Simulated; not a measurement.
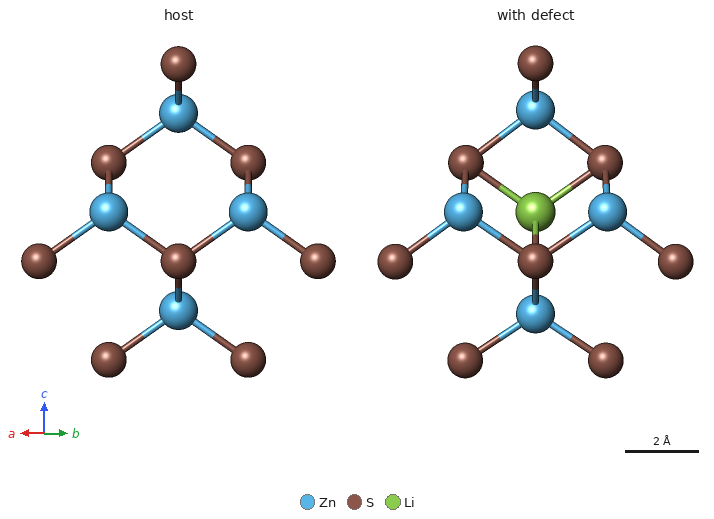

Left: perfect ZnS. Right: the same region with one point defect, after relaxing the atoms in a supercell of 32 sites. The picture is a ball-and-stick view of the atoms within 4.6 Å of one point, in a slice 4.2 Å thick across the line of sight, seen along [110].

Theory: DFT PBE, scalar-relativistic, plane waves, PAW. Settings: plane-wave cutoff 420 eV; k-point mesh 2 × 2 × 2; occupations gaussian; smearing width 0.01 eV; mesh shifted by (0.5, 0.5, 0.5); collinear spin. The cell is small and the k-mesh coarse, so the numbers are rough. The axes drawn are those of the host's conventional cell.

Question: What kind of defect was made?

Answer: An extra lithium atom is put between the host's atoms (an interstitial).

The charge state of the cell is 0.

Question: What does the relaxation do around it?

Answer: The Li atom starts with 4 S at 2.36 Å, 6 Zn at 2.72 Å around its place and ends with 4 S at 2.35 Å, 6 Zn at 2.81 Å. Of the host's atoms, a zinc atom moves furthest from its site, by 0.09 Å. Relaxing the atoms from the host's sites lowers the energy by 0.21 eV. At a tolerance of 0.02 Å the relaxed supercell has space group I-43m.

Wall times, where recorded: PBE single point (32 atoms), 16 s on 4 threads of Arm Neoverse V1; PBE relaxation (33 atoms), 93 s on 4 threads of Arm Neoverse V2. Each time covers all that its run computed. The machines were shared with other jobs. The program was a development build.
